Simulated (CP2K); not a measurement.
System: Al2O3, space group P-3m1 (No. 164), 5 atoms in the cell.

```cif
data_structure
_symmetry_space_group_name_H-M 'P-3m1'
_symmetry_Int_Tables_number 164
_cell_length_a 3.0175
_cell_length_b 3.0175
_cell_length_c 7.5746
_cell_angle_alpha 90.000
_cell_angle_beta 90.000
_cell_angle_gamma 120.000
_cell_volume 59.73
loop_
_atom_site_label
_atom_site_type_symbol
_atom_site_symmetry_multiplicity
_atom_site_Wyckoff_symbol
_atom_site_fract_x
_atom_site_fract_y
_atom_site_fract_z
_atom_site_occupancy
Al1 Al 2 c 0.00000 0.00000 0.72205 1
O1 O 1 b 0.00000 0.00000 0.50000 1
O2 O 2 d 0.66667 0.33333 0.80055 1
```

Computed with CP2K 2026.2: TASK, POTENTIAL_UZH Al GTH-SCAN-q3, O GTH-SCAN-q6; TZVP-MOLOPT-SCAN-GTH basis, no spin polarisation, no spin-orbit coupling, 10×10×4 k mesh, Fermi-Dirac smearing of 0.05 eV.

What will the band structure and density of states look like? The path is Γ–M–K–Γ–A–L–H–A|L–M|K–H.

The bands leave a gap. The gap along this path is 4.23 eV and direct: both edges lie at Γ. Two bands meet at the valence-band top at Γ: it is doubly degenerate (spin aside). The direct gaps are 5.11 eV at A, 7.25 eV at M and 4.23 eV at Γ. Within the window shown, the tallest peak of the filled states lies 4.5 eV under the valence-band top, at about 5.1 states per eV and cell.

The potentials were made for another functional. The basis of atomic orbitals isn't converged, which shifts gaps and empty levels. The cell is at −5 GPa in this functional and basis. The usual form of Al2O3 is corundum.

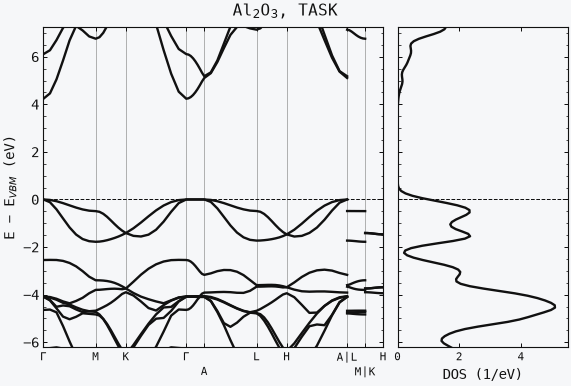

Band structure and density of states. Energies are counted from the top of the valence band. The DOS curve is built from the levels of the k mesh with Gaussians 0.55 eV wide, which also blur the band edges; ripples of that width can come from the mesh.

The TASK band structure behind this (5 atoms in its input) took 76 s (wall time) on 3 MPI ranks of Arm Neoverse V1. Command: `OMP_NUM_THREADS=1 mpirun -n 3 cp2k.psmp -i al2o3_bands.inp -o al2o3_bands.out`. The host was shared with other jobs.
